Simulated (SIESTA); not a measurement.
# Energy of CsI along an even scaling of the cell

System: CsI (Fm-3m, 2 atoms in the cell).
Method: Kohn-Sham DFT of a periodic cell, PBE, PseudoDojo 0.4 standard, converted to PSML, no spin polarisation (SIESTA 5.4.2).

The 7 runs differ only in the geometry, by an even scaling of the cell at fixed fractional positions. The structure derives from a Materials Project entry.

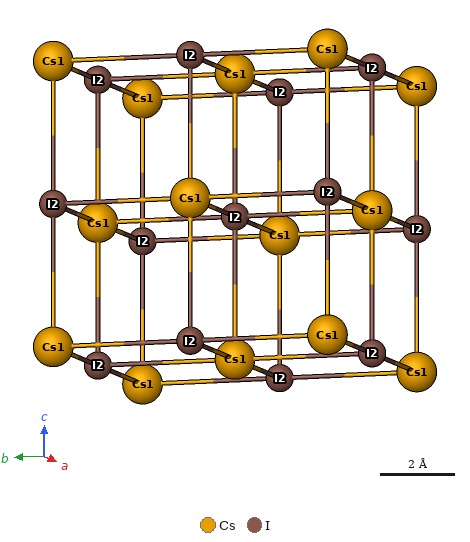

Figure 1. The structure of run 4 (ball-and-stick view of the cell 4 times as large as that of the calculation, set on its symmetry axes, seen at an oblique angle; atoms are numbered from 1 in the order of the input).

**Input of run 4**
```
SystemName                      CsI
SystemLabel                     CsI
NumberOfSpecies                 2
NumberOfAtoms                   2
%block ChemicalSpeciesLabel
  1  55 Cs
  2  53 I
%endblock ChemicalSpeciesLabel

LatticeConstant                 1.0 Ang
%block LatticeVectors
     0.0000000000     3.9050812520     3.9050812520
     3.9050812520     0.0000000000     3.9050812520
     3.9050812520     3.9050812520     0.0000000000
%endblock LatticeVectors
AtomicCoordinatesFormat         Ang
%block AtomicCoordinatesAndAtomicSpecies
     0.0000000000     0.0000000000     0.0000000000  1
     3.9050812520     3.9050812520     3.9050812520  2
%endblock AtomicCoordinatesAndAtomicSpecies

%block kgrid.MonkhorstPack
    6   0   0  0.0
    0   6   0  0.0
    0   0   6  0.0
%endblock kgrid.MonkhorstPack
XC.Functional                   GGA
XC.Authors                      PBE
PAO.BasisSize                   DZP
PAO.EnergyShift                 0.003 Ry
Mesh.Cutoff                     500 Ry
OccupationFunction              FD
ElectronicTemperature           0.05 eV
MaxSCFIterations                120
SCF.MustConverge                false
SCF.Mixer.Method                Pulay
SCF.Mixer.Weight                0.25
SCF.Mixer.History               8
SCF.DM.Tolerance                5.0e-05
SCF.H.Tolerance                 1.0e-03 eV
WriteForces                     true
Charge.Mulliken                 end
%block PAO.Basis
  Cs 5
  n=5 0 2
    4.696 0.000
  n=6 0 2
    9.500 0.000
  n=5 1 2
    5.738 0.000
  n=6 1 1
    9.500
  n=5 2 1
    7.000
%endblock PAO.Basis
```

Command:
```bash
siesta < CsI.fdf > CsI.out 2>&1
```

Run 3 differs from it as follows:
```diff
-     0.0000000000     3.9050812520     3.9050812520
-     3.9050812520     0.0000000000     3.9050812520
-     3.9050812520     3.9050812520     0.0000000000
+     0.0000000000     3.8788718633     3.8788718633
+     3.8788718633     0.0000000000     3.8788718633
+     3.8788718633     3.8788718633     0.0000000000
-     3.9050812520     3.9050812520     3.9050812520  2
+     3.8788718633     3.8788718633     3.8788718633  2
```

**Results, with one run withheld**

```csv
run,volume per atom (Å³),"free energy per atom, from the lowest run given (meV)",pressure (GPa),gap on the mesh (eV)
1,55.978,9.11,0.79,4.16
2,57.169,4.29,0.52,4.11
3,58.360,?,?,?
4,59.551,0.00,0.08,4.01
5,60.742,0.14,−0.10,3.96
6,61.933,1.49,−0.26,3.91
7,63.124,4.01,−0.41,3.87
```

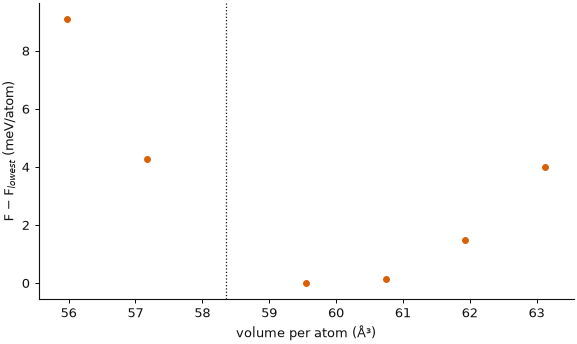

Figure 2. Free energy per atom of the runs given; the dotted line marks run 3.

Estimate the energy of run 3 from the others.

A cubic polynomial in V^(−2/3) (the Birch–Murnaghan form), fitted to the 6 runs given, misses them by at most 0.02 meV per atom. With x = V^(−2/3) − 0.06550 Å⁻², it reads F = −0.037857 + 516.34 x + 9.2605e+05 x² + 1.0059e+07 x³ (meV per atom). At run 3 it gives 1.33 meV per atom, and the run itself gives 1.36. The slope of the fit gives a pressure −dF/dV of 0.28 GPa there, and the run prints 0.29 GPa. The fit has its minimum at 60.038 Å³ per atom, where V d²F/dV² gives 9.26 GPa: the bulk modulus at this level, since symmetry fixes the shape and the positions. The gap on the mesh goes, without turning, from 4.16 eV in run 1 to 3.87 eV in run 7; run 3 has 4.05 eV. These are gaps of this functional on this mesh, which can miss the band edges; they aren't the measured gap.

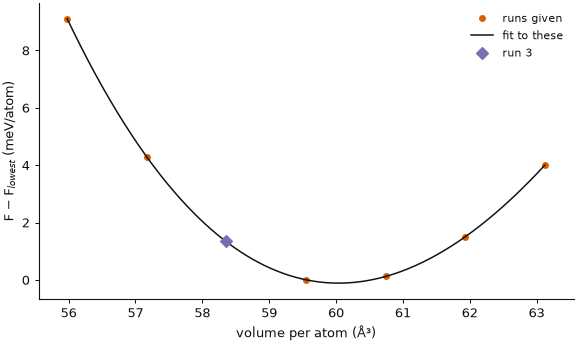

Figure 3. The fit and the withheld run.

**Some lines of the output (run 3)**
```
[...]
outcell: Cell volume (Ang**3)        :    116.7203
stepf: Fermi-Dirac step function
siesta: Etot    =      -990.848824
siesta: FreeEng =      -990.848824
        iscf     Eharris(eV)        E_KS(eV)     FreeEng(eV)     dDmax    Ef(eV) dHmax(eV)
siesta: E_KS(eV) =             -991.0198
siesta: E_KS - E_eggbox =      -991.0198
siesta: Etot    =      -991.019785
siesta: FreeEng =      -991.019785
siesta:         Fermi =      -4.715722
siesta: Cell volume =        116.720273 Ang**3
    Orbital volume contribution        =           2.952819 eV
```

Notes: Points of doubt noted for this run: mulliken charges of long orbitals. With a small basis of atomic orbitals these values can differ much from converged plane-wave results.

Timing: 7 timed runs behind this (PBE single point; inputs of 2 atoms) took 14 to 16 s of wall time each (median 16 s), on one thread of Arm Neoverse V1. The hosts were shared with other jobs, which can slow a run.
